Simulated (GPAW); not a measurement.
# SrFeO3 (Pm-3m) in GPAW: settings compared

One crystal, SrFeO3, is run at these levels: PBE, PBEsol; tasks: relaxation of cell and atoms, single point.

Everything below comes from runs of GPAW 26.7.0. Logs are shortened: lines on timing, memory, paths and dates and some standing lists are left out, and cuts for length are marked. The log counts tension as positive stress, the text compression.

## (1) The crystal as given

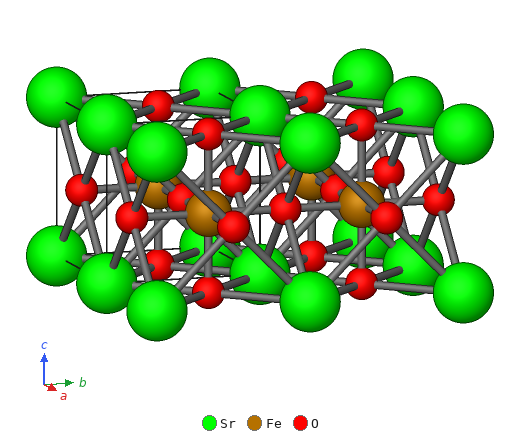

The structure, seen slightly off an axis (strontium green, iron orange, oxygen red).

The cell is a database's computed one.

## (2) Relaxation of cell and atoms, PBE, collinear spin, ferromagnetic start, target pressure 10 GPa, at which the enthalpy is minimised

run.py

```python
from ase.filters import FrechetCellFilter
from ase.io import read, write
from ase.optimize import BFGS
from ase.units import GPa
from gpaw import GPAW, PW

atoms = read('POSCAR')
atoms.set_initial_magnetic_moments([0.0, 3.0, 0.0, 0.0, 0.0])

calc = GPAW(mode=PW(800),
            xc='PBE',
            kpts={'size': (5, 5, 5), 'gamma': True},
            occupations={'name': 'fermi-dirac', 'width': 0.05},
            nbands=33,
            convergence={'density': 1e-05, 'forces': 0.0001},
            maxiter=150,
            txt='gpaw.txt')
atoms.calc = calc
opt = BFGS(FrechetCellFilter(atoms, scalar_pressure=10 * GPa), trajectory='relax.traj', logfile='-')
done = opt.run(fmax=0.02, steps=60)
calc.write('gs.gpw')
write('result.traj', atoms)
print('Converged:', done)
print('Cell:', atoms.cell.cellpar().round(4))
print('Volume:', round(atoms.get_volume(), 4))
print(atoms.get_scaled_positions().round(5))
```

POSCAR

```
SrFeO3
1.0
    3.8288137933      0.0000000000      0.0000000000
    0.0000000000      3.8288137933      0.0000000000
    0.0000000000      0.0000000000      3.8288137933
Sr Fe O
1 1 3
Direct
    0.0000000000      0.0000000000      0.0000000000
    0.5000000000      0.5000000000      0.5000000000
    0.5000000000      0.5000000000      0.0000000000
    0.5000000000      0.0000000000      0.5000000000
    0.0000000000      0.5000000000      0.5000000000
```

Potentials or basis: GPAW PAW data sets (gpaw-data 1.2.1), pw.

The run is started by

```sh
OMP_NUM_THREADS=1 python run.py
```

gpaw.txt:

```text
__  _  _
 | _ |_)|_||  |
 |__||  | ||/\| - 26.7.0

Input parameters:
  mode=PW(ecut=800.0),
  convergence={'density': 1e-05, 'forces': 0.0001},
  kpts=MonkhorstPack(size=(5, 5, 5), gamma=True),
  maxiter=150,
  nbands=33,
  occupations=Occupations(name='fermi-dirac', width=0.05),
  xc=XC(name='PBE')

Diagonalizing LCAO Hamiltonian
Converting LCAO to pw mode
   .--------.
  /|        |
 * |        |
 | |        |
 |O|   Fe   |
 | .-O------.
 |/    O   /
 Sr-------*

Atoms  # Å, Bohr magnetons
|   | symbol |        x |        y |        z |    initial magnetic moments |
|---|--------|----------|----------|----------|-----------------------------|
| 0 |     Sr | 0.000000 | 0.000000 | 0.000000 | ( 0.0000,  0.0000,  0.0000) |
| 1 |     Fe | 1.914407 | 1.914407 | 1.914407 | ( 0.0000,  0.0000,  3.0000) |
| 2 |      O | 1.914407 | 1.914407 | 0.000000 | ( 0.0000,  0.0000,  0.0000) |
| 3 |      O | 1.914407 | 0.000000 | 1.914407 | ( 0.0000,  0.0000,  0.0000) |
| 4 |      O | 0.000000 | 1.914407 | 1.914407 | ( 0.0000,  0.0000,  0.0000) |

Unit cell  # Å
| periodic |        x |        y |        z |  lengths |    angles |
|----------|----------|----------|----------|----------|-----------|
|      yes | 3.828814 | 0.000000 | 0.000000 | 3.828814 | 90.000000 |
|      yes | 0.000000 | 3.828814 | 0.000000 | 3.828814 | 90.000000 |
|      yes | 0.000000 | 0.000000 | 3.828814 | 3.828814 | 90.000000 |

Number of symmetries: 48
Symmetry operations  # r_c * U_cc + t_c -> r_c
|    | kind |            matrix            |
|----|------|------------------------------|
|  0 |  E   |  1, 0, 0,  0, 1, 0,  0, 0, 1 |
|  1 |  σ   |  1, 0, 0,  0, 1, 0,  0, 0,-1 |
|  2 |  σ   |  1, 0, 0,  0, 0, 1,  0, 1, 0 |
|  3 |  C4  |  1, 0, 0,  0, 0, 1,  0,-1, 0 |
|  4 |  C4  |  1, 0, 0,  0, 0,-1,  0, 1, 0 |
|  5 |  σ   |  1, 0, 0,  0, 0,-1,  0,-1, 0 |
|  6 |  σ   |  1, 0, 0,  0,-1, 0,  0, 0, 1 |
|  7 |  C2  |  1, 0, 0,  0,-1, 0,  0, 0,-1 |
|  8 |  σ   |  0, 1, 0,  1, 0, 0,  0, 0, 1 |
[... 276 lines left out ...]
Forces  # eV/Ang
|        x |        y |        z |
|----------|----------|----------|
| -0.00000 | -0.00000 | -0.00000 |  # Sr   0
|  0.00000 |  0.00000 | -0.00000 |  # Fe   1
|  0.00000 |  0.00000 |  0.00000 |  # O    2
|  0.00000 |  0.00000 |  0.00000 |  # O    3
|  0.00000 |  0.00000 |  0.00000 |  # O    4

Interpolating wave functions to new cell
   .--------.
  /|        |
 * |        |
 |O|   Fe   |
 | |        |
 | .--O-----.
 |/    O   /
[... 25 lines left out ...]
|  3 |  C4  |  1, 0, 0,  0, 0, 1,  0,-1, 0 |
|  4 |  C4  |  1, 0, 0,  0, 0,-1,  0, 1, 0 |
|  5 |  σ   |  1, 0, 0,  0, 0,-1,  0,-1, 0 |
|  6 |  σ   |  1, 0, 0,  0,-1, 0,  0, 0, 1 |
|  7 |  C2  |  1, 0, 0,  0,-1, 0,  0, 0,-1 |
|  8 |  σ   |  0, 1, 0,  1, 0, 0,  0, 0, 1 |
[... 273 lines left out ...]
Forces  # eV/Ang
|        x |        y |        z |
|----------|----------|----------|
|  0.00000 |  0.00000 |  0.00000 |  # Sr   0
| -0.00000 | -0.00000 |  0.00000 |  # Fe   1
|  0.00000 |  0.00000 |  0.00000 |  # O    2
| -0.00000 |  0.00000 |  0.00000 |  # O    3
|  0.00000 | -0.00000 | -0.00000 |  # O    4

Interpolating wave functions to new cell

        O    Fe
            O
             O
       Sr

Atoms  # Å, Bohr magnetons
|   | symbol |         x |         y |         z |    initial magnetic moments |
|---|--------|-----------|-----------|-----------|-----------------------------|
| 0 |     Sr | -0.000000 |  0.000000 | -0.000000 | ( 0.0000,  0.0000,  0.0095) |
| 1 |     Fe |  1.887489 |  1.887489 |  1.887489 | ( 0.0000,  0.0000,  2.6112) |
| 2 |      O |  1.887489 |  1.887489 | -0.000000 | ( 0.0000,  0.0000,  0.0848) |
| 3 |      O |  1.887489 | -0.000000 |  1.887489 | ( 0.0000,  0.0000,  0.0848) |
| 4 |      O | -0.000000 |  1.887489 |  1.887489 | ( 0.0000,  0.0000,  0.0848) |

Unit cell  # Å
| periodic |         x |         y |         z |  lengths |    angles |
|----------|-----------|-----------|-----------|----------|-----------|
|      yes |  3.774978 | -0.000000 |  0.000000 | 3.774978 | 90.000000 |
|      yes | -0.000000 |  3.774978 | -0.000000 | 3.774978 | 90.000000 |
|      yes | -0.000000 | -0.000000 |  3.774978 | 3.774978 | 90.000000 |

Number of symmetries: 48
Symmetry operations  # r_c * U_cc + t_c -> r_c
|    | kind |            matrix            |
|----|------|------------------------------|
|  0 |  E   |  1, 0, 0,  0, 1, 0,  0, 0, 1 |
|  1 |  σ   |  1, 0, 0,  0, 1, 0,  0, 0,-1 |
|  2 |  σ   |  1, 0, 0,  0, 0, 1,  0, 1, 0 |
|  3 |  C4  |  1, 0, 0,  0, 0, 1,  0,-1, 0 |
|  4 |  C4  |  1, 0, 0,  0, 0,-1,  0, 1, 0 |
|  5 |  σ   |  1, 0, 0,  0, 0,-1,  0,-1, 0 |
|  6 |  σ   |  1, 0, 0,  0,-1, 0,  0, 0, 1 |
|  7 |  C2  |  1, 0, 0,  0,-1, 0,  0, 0,-1 |
|  8 |  σ   |  0, 1, 0,  1, 0, 0,  0, 0, 1 |
[... 274 lines left out ...]
Forces  # eV/Ang
|        x |        y |        z |
|----------|----------|----------|
|  0.00000 |  0.00000 |  0.00000 |  # Sr   0
|  0.00000 | -0.00000 |  0.00000 |  # Fe   1
| -0.00000 | -0.00000 |  0.00000 |  # O    2
|  0.00000 |  0.00000 | -0.00000 |  # O    3
|  0.00000 |  0.00000 |  0.00000 |  # O    4

Interpolating wave functions to new cell

        O    Fe
            O
             O
       Sr

Atoms  # Å, Bohr magnetons
|   | symbol |         x |        y |         z |    initial magnetic moments |
|---|--------|-----------|----------|-----------|-----------------------------|
| 0 |     Sr | -0.000000 | 0.000000 | -0.000000 | ( 0.0000,  0.0000,  0.0107) |
| 1 |     Fe |  1.889071 | 1.889071 |  1.889071 | ( 0.0000,  0.0000,  2.5820) |
| 2 |      O |  1.889071 | 1.889071 | -0.000000 | ( 0.0000,  0.0000,  0.0901) |
| 3 |      O |  1.889071 | 0.000000 |  1.889071 | ( 0.0000,  0.0000,  0.0901) |
| 4 |      O |  0.000000 | 1.889071 |  1.889071 | ( 0.0000,  0.0000,  0.0901) |

Unit cell  # Å
| periodic |         x |        y |         z |  lengths |    angles |
|----------|-----------|----------|-----------|----------|-----------|
|      yes |  3.778143 | 0.000000 | -0.000000 | 3.778143 | 90.000000 |
|      yes |  0.000000 | 3.778143 |  0.000000 | 3.778143 | 90.000000 |
|      yes | -0.000000 | 0.000000 |  3.778143 | 3.778143 | 90.000000 |

Number of symmetries: 48
Symmetry operations  # r_c * U_cc + t_c -> r_c
|    | kind |            matrix            |
|----|------|------------------------------|
|  0 |  E   |  1, 0, 0,  0, 1, 0,  0, 0, 1 |
|  1 |  σ   |  1, 0, 0,  0, 1, 0,  0, 0,-1 |
|  2 |  σ   |  1, 0, 0,  0, 0, 1,  0, 1, 0 |
|  3 |  C4  |  1, 0, 0,  0, 0, 1,  0,-1, 0 |
|  4 |  C4  |  1, 0, 0,  0, 0,-1,  0, 1, 0 |
|  5 |  σ   |  1, 0, 0,  0, 0,-1,  0,-1, 0 |
|  6 |  σ   |  1, 0, 0,  0,-1, 0,  0, 0, 1 |
|  7 |  C2  |  1, 0, 0,  0,-1, 0,  0, 0,-1 |
|  8 |  σ   |  0, 1, 0,  1, 0, 0,  0, 0, 1 |
[... 265 lines left out ...]
Stress tensor  # eV/Ang^3
|         x |         y |         z |
|-----------|-----------|-----------|
| -0.062268 |  0.000000 |  0.000000 |
|  0.000000 | -0.062268 |  0.000000 |
|  0.000000 |  0.000000 | -0.062268 |

Forces  # eV/Ang
|        x |        y |       z |
|----------|----------|---------|
|  0.00000 |  0.00000 | 0.00000 |  # Sr   0
| -0.00000 |  0.00000 | 0.00000 |  # Fe   1
|  0.00000 | -0.00000 | 0.00000 |  # O    2
| -0.00000 |  0.00000 | 0.00000 |  # O    3
| -0.00000 | -0.00000 | 0.00000 |  # O    4

# Writing to gs.gpw (mode='')
```

stdout:

```text
Step          Energy          fmax
BFGS:    0      -32.637964        0.534506
BFGS:    1      -32.648872        0.476862
BFGS:    2      -32.688145        0.033878
BFGS:    3      -32.688597        0.001591
Converged: True
Cell: [ 3.7781  3.7781  3.7781 90.     90.     90.    ]
Volume: 53.9306
[[0.  0.  0. ]
 [0.5 0.5 0.5]
 [0.5 0.5 0. ]
 [0.5 0.  0.5]
 [0.  0.5 0.5]]
```

It took 2 min on 1 thread of Arm Neoverse V2, shared host; peak memory 0.28 GiB.

What came out:

```
Free energy                                            : -36.0547 eV
Relaxed volume                                         : 10.79 Å³/atom
Relaxed cell                                           : a = 3.778 Å, b = 3.778 Å, c = 3.778 Å, α = 90.00°, β = 90.00°, γ = 90.00°
Space group after relaxing                             : Pm-3m (No. 221)
Energy change on relaxing (the enthalpy is what falls) : +17.2 meV/atom
Ionic steps                                            : 4
Pressure after relaxing                                : 10.0 GPa
Band gap on the k mesh                                 : none (metal or under the smearing width)
Net moment                                             : 3.09 μB per cell
Site moments                                           : Sr +0.01; Fe +2.58; O +0.09 μB
```

Step by step:
```
step  energy change (eV)  largest force (eV/Å)  pressure (GPa)  volume (Å³)
   1              0.0000                0.0000            2.37        56.13
   2              0.0049                0.0000            3.16        55.87
   3              0.0946                0.0000           10.50        53.80
   4              0.0858                0.0000            9.98        53.93
```

Final structure:
```
Sr Fe O
1.0
     3.77814    0.00000    0.00000
     0.00000    3.77814    0.00000
     0.00000    0.00000    3.77814
Sr Fe O
1 1 3
Direct
  0.00000 0.00000 0.00000
  0.50000 0.50000 0.50000
  0.50000 0.50000 0.00000
  0.50000 0.00000 0.50000
  0.00000 0.50000 0.50000
```

Caveat: each step starts from the last one's moments, so a moment once lost doesn't come back; later steps reuse the first step's grids; a cell with one magnetic atom can't hold antiferromagnetic order, which such compounds often take; semilocal functionals often make such compounds metallic where correlation or magnetic order opens a gap, which also shifts bond lengths. Zero-point motion and thermal expansion aren't in these numbers.

## (3) Relaxation of cell and atoms, PBE, collinear spin, ferromagnetic start, target pressure 20 GPa, at which the enthalpy is minimised

Edit run.py of step 2 so:

```diff
@@ -6,3 +6,3 @@
 
-atoms = read('POSCAR')
+atoms = read('SrFeO3.xyz')
 atoms.set_initial_magnetic_moments([0.0, 3.0, 0.0, 0.0, 0.0])
@@ -18,3 +18,3 @@
 atoms.calc = calc
-opt = BFGS(FrechetCellFilter(atoms, scalar_pressure=10 * GPa), trajectory='relax.traj', logfile='-')
+opt = BFGS(FrechetCellFilter(atoms, scalar_pressure=20 * GPa), trajectory='relax.traj', logfile='-')
 done = opt.run(fmax=0.02, steps=60)
```

SrFeO3.xyz

```xyz
5
Lattice="3.8288137933 0.0000000000 0.0000000000 0.0000000000 3.8288137933 0.0000000000 0.0000000000 0.0000000000 3.8288137933" Properties=species:S:1:pos:R:3 pbc="T T T"
Sr     0.0000000000      0.0000000000      0.0000000000
Fe     1.9144068966      1.9144068966      1.9144068966
O      1.9144068966      1.9144068966      0.0000000000
O      1.9144068966      0.0000000000      1.9144068966
O      0.0000000000      1.9144068966      1.9144068966
```

Potentials or basis: GPAW PAW data sets (gpaw-data 1.2.1), pw.

The run is started by

```sh
OMP_NUM_THREADS=1 python run.py
```

Run time: 2.1 min. Hardware: 1 thread of Arm Neoverse V2, shared host; peak memory 0.29 GiB.

It converged, with:

| Property | Result |
| --- | --- |
| Free energy | -35.8414 eV |
| Relaxed volume | 10.33 Å³/atom |
| Relaxed cell | a = 3.724 Å, b = 3.724 Å, c = 3.724 Å, α = 90.00°, β = 90.00°, γ = 90.00° |
| Space group after relaxing | Pm-3m (No. 221) |
| Energy change on relaxing (the enthalpy is what falls) | +59.7 meV/atom |
| Ionic steps | 4 |
| Pressure after relaxing | 19.8 GPa |
| Band gap on the k mesh | none (metal or under the smearing width) |
| Net moment | 3.09 μB per cell |
| Site moments | Sr +0.01; Fe +2.55; O +0.10 μB |

Step by step:
```
step  energy change (eV)  largest force (eV/Å)  pressure (GPa)  volume (Å³)
   1              0.0000                0.0000            2.37        56.13
   2              0.0129                0.0000            4.24        55.54
   3              0.3579                0.0000           22.05        51.21
   4              0.2987                0.0000           19.83        51.66
```

Final structure:
```
CELL_PARAMETERS angstrom
3.72434 0.00000 0.00000
0.00000 3.72434 0.00000
0.00000 0.00000 3.72434
ATOMIC_POSITIONS crystal
Sr 0.00000 0.00000 0.00000
Fe 0.50000 0.50000 0.50000
O 0.50000 0.50000 0.00000
O 0.50000 0.00000 0.50000
O 0.00000 0.50000 0.50000
```

Levels at points of the mesh, in eV from the Fermi level:
Spin up:
| k point | band 16 | band 17 | band 18 | band 19 | band 20 | band 21 | band 22 | band 23 | band 24 | band 25 |
| --- | --- | --- | --- | --- | --- | --- | --- | --- | --- | --- |
| (0.00, 0.00, 0.00) | -2.45 | -1.93 | -1.93 | -1.47 | -1.47 | -1.47 | 4.92 | 4.92 | 6.80 | 7.83 |
Spin down:
```tsv
k point	band 12	band 13	band 14	band 15	band 16	band 17	band 18	band 19	band 20	band 21
(0.00, 0.00, 0.00)	-2.09	-2.09	-1.26	-1.26	-1.26	-1.01	-1.01	-1.01	0.41	0.41
```

Caveat: each step starts from the last one's moments, so a moment once lost doesn't come back; later steps reuse the first step's grids; a cell with one magnetic atom can't hold antiferromagnetic order, which such compounds often take; semilocal functionals often make such compounds metallic where correlation or magnetic order opens a gap, which also shifts bond lengths. Zero-point motion and thermal expansion aren't in these numbers.

## (4) Relaxation of cell and atoms, PBE, collinear spin, ferromagnetic start, target pressure 30 GPa, at which the enthalpy is minimised

Edit run.py of step 3 so:

```diff
@@ -1,3 +1,4 @@
+from ase import Atoms
 from ase.filters import FrechetCellFilter
-from ase.io import read, write
+from ase.io import write
 from ase.optimize import BFGS
@@ -6,3 +7,12 @@
 
-atoms = read('SrFeO3.xyz')
+atoms = Atoms(['Sr', 'Fe', 'O', 'O', 'O'],
+              cell=[[3.8288137933, 0.0, 0.0],
+                    [0.0, 3.8288137933, 0.0],
+                    [0.0, 0.0, 3.8288137933]],
+              scaled_positions=[[0.0, 0.0, 0.0],
+                                [0.5, 0.5, 0.5],
+                                [0.5, 0.5, 0.0],
+                                [0.5, 0.0, 0.5],
+                                [0.0, 0.5, 0.5]],
+              pbc=True)
 atoms.set_initial_magnetic_moments([0.0, 3.0, 0.0, 0.0, 0.0])
@@ -18,3 +28,3 @@
 atoms.calc = calc
-opt = BFGS(FrechetCellFilter(atoms, scalar_pressure=20 * GPa), trajectory='relax.traj', logfile='-')
+opt = BFGS(FrechetCellFilter(atoms, scalar_pressure=30 * GPa), trajectory='relax.traj', logfile='-')
 done = opt.run(fmax=0.02, steps=60)
```

The run is started by

```sh
OMP_NUM_THREADS=1 python run.py
```

It took 2.2 min on 1 thread of Arm Neoverse V2, shared host; peak memory 0.25 GiB.

Results (log left out):

```
Free energy                                            : -35.5496 eV
Relaxed volume                                         : 9.96 Å³/atom
Relaxed cell                                           : a = 3.679 Å, b = 3.679 Å, c = 3.679 Å, α = 90.00°, β = 90.00°, γ = 90.00°
Space group after relaxing                             : Pm-3m (No. 221)
Energy change on relaxing (the enthalpy is what falls) : +118.2 meV/atom
Ionic steps                                            : 4
Pressure after relaxing                                : 29.7 GPa
Band gap on the k mesh                                 : none (metal or under the smearing width)
Net moment                                             : 3.06 μB per cell
Site moments                                           : Sr +0.01; Fe +2.51; O +0.10 μB
```

Step by step:
```
step  energy change (eV)  largest force (eV/Å)  pressure (GPa)  volume (Å³)
   1              0.0000                0.0000            2.37        56.13
   2              0.0234                0.0000            5.35        55.21
   3              0.7463                0.0000           34.20        49.01
   4              0.5908                0.0000           29.71        49.79
```

Final structure:
```
CELL_PARAMETERS angstrom
3.67877 0.00000 0.00000
0.00000 3.67877 0.00000
0.00000 0.00000 3.67877
ATOMIC_POSITIONS crystal
Sr 0.00000 0.00000 0.00000
Fe 0.50000 0.50000 0.50000
O 0.50000 0.50000 0.00000
O 0.50000 0.00000 0.50000
O 0.00000 0.50000 0.50000
```

Levels at points of the mesh, in eV from the Fermi level:
Spin up:
```tsv
k point	band 16	band 17	band 18	band 19	band 20	band 21	band 22	band 23	band 24	band 25
(0.00, 0.00, 0.00)	-2.56	-1.81	-1.81	-1.50	-1.50	-1.50	4.91	4.91	7.19	7.92
```
Spin down:
```tsv
k point	band 12	band 13	band 14	band 15	band 16	band 17	band 18	band 19	band 20	band 21
(0.00, 0.00, 0.00)	-2.20	-2.20	-1.28	-1.28	-1.28	-1.08	-1.08	-1.08	0.48	0.48
```

Caveat: each step starts from the last one's moments, so a moment once lost doesn't come back; later steps reuse the first step's grids; a cell with one magnetic atom can't hold antiferromagnetic order, which such compounds often take; semilocal functionals often make such compounds metallic where correlation or magnetic order opens a gap, which also shifts bond lengths. Zero-point motion and thermal expansion aren't in these numbers.

[end of part 1 of 2]
